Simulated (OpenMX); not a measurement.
## A series of single points on SiO$_{2}$

System: SiO$_{2}$ (P6₄22, 9 atoms in the cell).
Method: Kohn-Sham DFT of a periodic cell, LDA, OpenMX 2013 LDA set, no spin polarisation (OpenMX 3.8.5).

The 7 runs differ only in the geometry, by an even scaling of the cell at fixed fractional positions. The structure derives from a Materials Project entry.

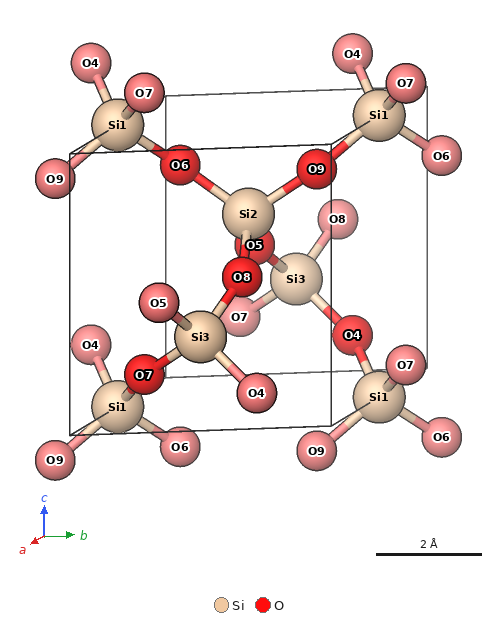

Figure 1. The structure of run 4 (ball-and-stick view of the cell of the calculation, seen slightly off an axis; neighbours outside the cell are drawn fainter; atoms are numbered from 1 in the order of the input). An atom can appear more than once, as a periodic image.

**Input of run 4**
```
System.CurrrentDirectory             ./
System.Name                          SiO2
DATA.PATH                            ./DFT_DATA13
level.of.stdout                      1
level.of.fileout                     1
Species.Number                       2
<Definition.of.Atomic.Species
  Si  Si7.0-s2p2d1           Si_CA13
  O   O6.0-s2p2d1            O_CA13
Definition.of.Atomic.Species>

Atoms.Number                         9
Atoms.SpeciesAndCoordinates.Unit     FRAC
<Atoms.SpeciesAndCoordinates
    1  Si    0.5000000000    0.0000000000    0.0000000000   2.000  2.000
    2  Si    0.5000000000    0.5000000000    0.6666666667   2.000  2.000
    3  Si    0.0000000000    0.5000000000    0.3333333333   2.000  2.000
    4  O     0.2086053700    0.7913946300    0.1666666667   3.000  3.000
    5  O     0.2086053700    0.4172107400    0.5000000000   3.000  3.000
    6  O     0.4172107400    0.2086053700    0.8333333333   3.000  3.000
    7  O     0.7913946300    0.2086053700    0.1666666667   3.000  3.000
    8  O     0.7913946300    0.5827892600    0.5000000000   3.000  3.000
    9  O     0.5827892600    0.7913946300    0.8333333333   3.000  3.000
Atoms.SpeciesAndCoordinates>

Atoms.UnitVectors.Unit               Ang
<Atoms.UnitVectors
     5.0605222284    0.0000000000    0.0000000000
    -2.5302611142    4.3825408062    0.0000000000
     0.0000000000    0.0000000000    5.5413533100
Atoms.UnitVectors>

scf.XcType                           LDA
scf.SpinPolarization                 off
scf.ElectronicTemperature            580.226
scf.energycutoff                     400.0
scf.maxIter                          100
scf.EigenvalueSolver                 band
scf.Kgrid                            7 7 5
scf.Mixing.Type                      rmm-diisk
scf.Init.Mixing.Weight               0.05
scf.Min.Mixing.Weight                0.001
scf.Max.Mixing.Weight                0.3
scf.Mixing.History                   25
scf.Mixing.StartPulay                8
scf.criterion                        1.0e-8
scf.stress.tensor                    on
MD.Type                              nomd
Band.dispersion                      on
Band.Nkpath                          9
<Band.kpath
   15   0.000000  0.000000  0.000000    0.500000  0.000000  0.000000  G M
    9   0.500000  0.000000  0.000000    0.333333  0.333333  0.000000  M K
   18   0.333333  0.333333  0.000000    0.000000  0.000000  0.000000  K G
   12   0.000000  0.000000  0.000000    0.000000  0.000000  0.500000  G A
   15   0.000000  0.000000  0.500000    0.500000  0.000000  0.500000  A L
    9   0.500000  0.000000  0.500000    0.333333  0.333333  0.500000  L H
   18   0.333333  0.333333  0.500000    0.000000  0.000000  0.500000  H A
   12   0.500000  0.000000  0.500000    0.500000  0.000000  0.000000  L M
   12   0.333333  0.333333  0.000000    0.333333  0.333333  0.500000  K H
Band.kpath>
```

Command:
```bash
openmx SiO2.dat -nt 1 > SiO2.std
```

Run 6 has the same physical settings and fractional positions; its lattice vectors (Å) are:
```
   5.127116    0.000000    0.000000
  -2.563558    4.440212    0.000000
   0.000000    0.000000    5.614274
```

**Results, with one run withheld**

| run | volume per atom (Å³) | free energy per atom, from the lowest run given (meV) | gap on the mesh (eV) |
| --- | --- | --- | --- |
| 1 | 12.836 | 43.88 | 6.28 |
| 2 | 13.109 | 21.87 | 6.16 |
| 3 | 13.382 | 7.69 | 6.03 |
| 4 | 13.655 | 0.62 | 5.89 |
| 5 | 13.928 | 0.00 | 5.75 |
| 6 | 14.201 | ? | ? |
| 7 | 14.474 | 15.77 | 5.43 |

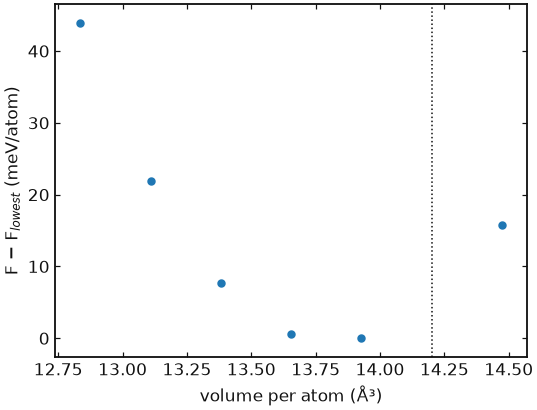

Figure 2. Free energy per atom of the runs given; the dotted line marks run 6.

What should run 6 give?

A cubic polynomial in V^(−2/3) (the Birch–Murnaghan form), fitted to the 6 runs given, misses them by under 0.01 meV per atom. With x = V^(−2/3) − 0.17598 Å⁻², it reads F = 2.6402 + 2693.8 x + 5.7981e+05 x² − 1.7073e+05 x³ (meV per atom). At run 6 it gives 5.23 meV per atom, and the run itself gives 5.23. The fit has its minimum at 13.818 Å³ per atom, where V d²F/dV² gives 181 GPa. Cell shape and fractional positions are held, so this is the stiffness under even scaling; the relaxed bulk modulus wasn't computed. The gap on the mesh goes, without turning, from 6.28 eV in run 1 to 5.43 eV in run 7; run 6 has 5.59 eV. These are gaps of this functional on this mesh, which can miss the band edges; they aren't the measured gap.

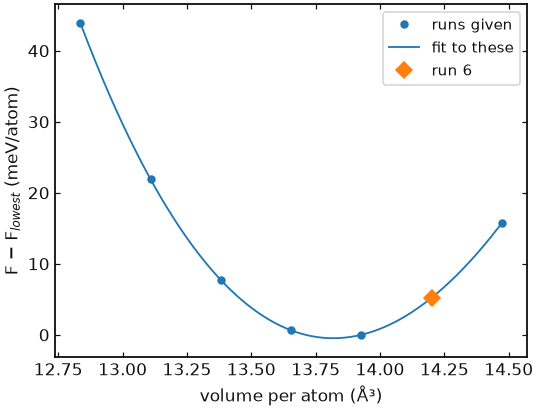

Figure 3. The fit and the withheld run.

**Some lines of the output (run 6)**
```
[...]
  Cell_Volume =    862.515668289199 (Bohr^3)
        Total energy (Hartree) at MD = 1
   kloop=0
   kloop=1
   kloop=122
```

Notes: With a small basis of atomic orbitals these values can differ much from converged plane-wave results.

Wall-clock times with 9 atoms in the input: LDA single point (6 runs), 2.5 to 3 min each; LDA band structure, 3.3 min. They ran on one thread of Arm Neoverse V2. This isn't a like-for-like benchmark. The hosts were shared with other jobs, which can slow a run.
